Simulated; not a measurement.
System: a slab cut from Ir (slab content Ir₅), space group Fm-3m (No. 225).

The given structure:
```xyz
1
Lattice="0.0000 1.9151 1.9151 1.9151 0.0000 1.9151 1.9151 1.9151 0.0000" Properties=species:S:1:pos:R:3 pbc="T T T"
Ir    0.0000    0.0000    0.0000
```

Input of one of the runs behind the figure:
```
crystal:
  lattice:
    - [2.7083818992, 0.0, 0.0]
    - [-1.3541909496, 2.3455275278, 0.0]
    - [0.0, 0.0, 23.845538242]
  atoms:
    - { symbol: Ir, position: [0.6666666667, 0.3333333333, 0.3145242487] }
    - { symbol: Ir, position: [0.3333333333, 0.6666666667, 0.4072621243] }
    - { symbol: Ir, position: [0.0, 0.0, 0.5] }
    - { symbol: Ir, position: [0.6666666667, 0.3333333333, 0.5927378757] }
    - { symbol: Ir, position: [0.3333333333, 0.6666666667, 0.6854757513] }
basis:
  ecutwfc: 420
kpoints:
  mp_grid: { grid: [15, 15, 1] }
hamiltonian:
  xc: pbesol
scf:
  occupations: { method: gaussian, width: 0.1 }
output:
  forces: true
  eigenvalues: true
  write_density: true
  write_potential: true
  elf: true
  volumetric_format: npy
relax:
  adjacent_minimum: "off"
  f_tol: 0.02
  max_steps: 60
efield:
  axis: 3
  dipole_correction: true
  ramp_width: 0.04
```

Command:
```bash
dft run input.yaml --threads 1 --pin off --max-ram 2560MiB --backend cpu --events-out ev --progress --plain --runs-dir out
```

Calculation: spacing and rumpling of the atomic planes of a slab cut from the relaxed bulk cell along the Miller plane (conventional indices), bottom to top, after all atoms relax, plane waves with PAW datasets, Γ-centred k mesh. Level: PBEsol, no spin polarisation.

- space group in which the indices count: 225
- Miller index h: 1
- Miller index k: 1
- Miller index l: 1
- top plane: Ir
- bottom plane: Ir
- planes: 5
- surface cell: (1, 1)
- slab thickness as cut: 8.85 Å
- vacuum: 15 Å
- surface area: 6.353 Å²
- surface a: 2.708 Å
- surface b: 2.708 Å
- surface angle: 120 °
- slab atoms: 5
- wave cutoff: 420 eV
- k mesh: 15×15×1
- occupations: Gaussian
- smearing width: 0.1 eV
- boundary: dipole corrected

Describe the result: the spacing change of each pair of planes. The cases: 1–2; 2–3; 3–4; 4–5.

The least value, −0.049 Å, is that of 1–2 and 4–5, and the largest, −0.005 Å, that of 2–3 and 3–4.

```csv
pair of planes,spacing change (Å),spacing to next (Å)
1–2,-0.049,2.163
2–3,-0.005,2.206
3–4,-0.005,2.206
4–5,-0.049,2.163
```

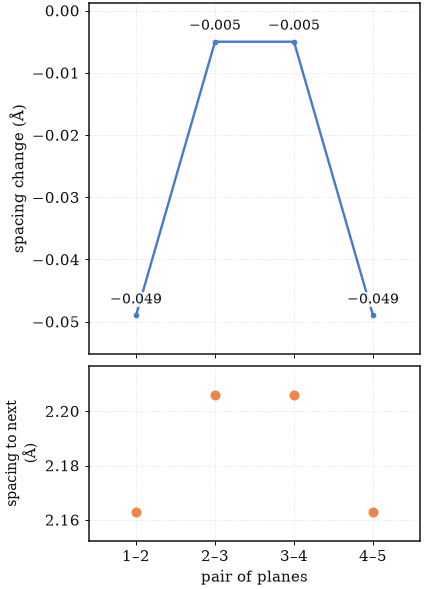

Note: xc potential rough in thin density.

Wall-clock times: PBEsol cell relaxation, 8.2 s on one thread of Arm Neoverse V2; PBEsol single point (2 runs), 1.9 to 35 s each on one thread of Arm Neoverse V1; PBEsol relaxation (5 atoms), 2.4 min on one thread of Arm Neoverse V1. Each time covers all that its run computed. The hosts were shared, and the program was a development build.
